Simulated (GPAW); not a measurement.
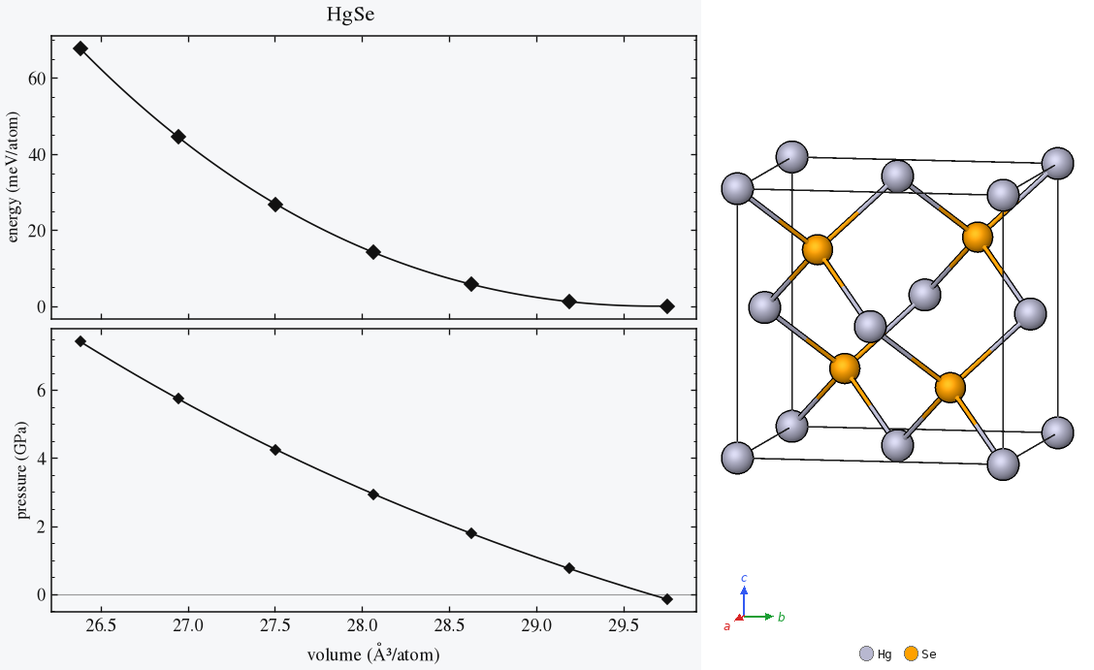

The picture above shows the energy and pressure against volume for HgSe, space group F-43m (No. 216). The conventional cell is drawn beside the plot.

Cell as given: a = 4.298 Å, b = 4.298 Å, c = 4.298 Å, α = 60.00°, β = 60.00°, γ = 60.00°; 2 atoms.

Calculation (GPAW 26.7.0): PAW DFT in plane waves, on a grid or in atomic orbitals, no spin polarisation; energies at scaled volumes of the given cell, shape and fractions fixed, counted from the fit's minimum, third-order Birch-Murnaghan fit. Level: BLYP with D3.

- k mesh: 6×6×6
- occupations: Fermi–Dirac
- smearing width: 0.05 eV
- potentials: PAW data sets made by gpaw setup for the functional
- wave cutoff: 600 eV
- program settings: basis pw

How stiff is the solid, and where is its volume at rest?

A third-order Birch–Murnaghan fit gives V0 = 29.68 Å³/atom, B0 = 45.9 GPa and B′ = 5.6.

How does the pressure vary with volume?

It falls from 7.42 GPa at volume 26.38 Å³/atom to −0.15 GPa at 29.75 Å³/atom, and changes sign near 29.66 Å³/atom.

Keep in mind: the fit and the printed pressures don't fully agree, or the minimum lies near the end of the range; spin-orbit coupling left out, heavy elements.

Run time: the BLYP+D3 equation of state behind this (2 atoms in its input) took 74 s on one thread of Arm Neoverse V1. The host was shared with other jobs.
